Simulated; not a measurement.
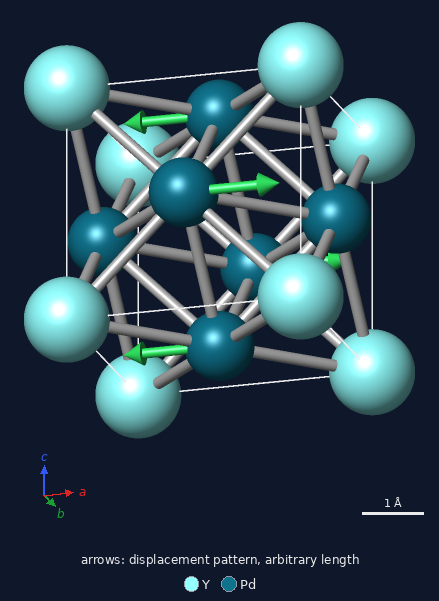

One vibrational mode of solid YPd3 at the zone centre. The green arrows give the relative displacements of the atoms. A ball-and-stick model of the cell of the calculation, seen from a free direction.

Theory: DFT PBEsol, scalar-relativistic, plane waves, PAW. Settings: plane-wave cutoff 420 eV; k-point mesh 10 × 10 × 10; occupations fermi dirac; smearing width 0.15 eV; no spin polarisation.

The frequencies depend somewhat on the k-mesh and the smearing.

> What mode is this, and where does it lie in the spectrum?

This is the T₂u mode (triply degenerate; one member of the set is drawn) at 139 cm⁻¹, optical level 2 of 3, counted from below, silent by symmetry (neither infrared- nor Raman-active). The Y atoms stay at rest; atoms of one kind move against one another, with no net shift of their sublattice.

Cost: a run of the PBEsol phonon calculation behind this took 4.1 min on one thread of Arm Neoverse V1, with a peak memory of 1.7 GiB. The host was shared, and the program was a development build.
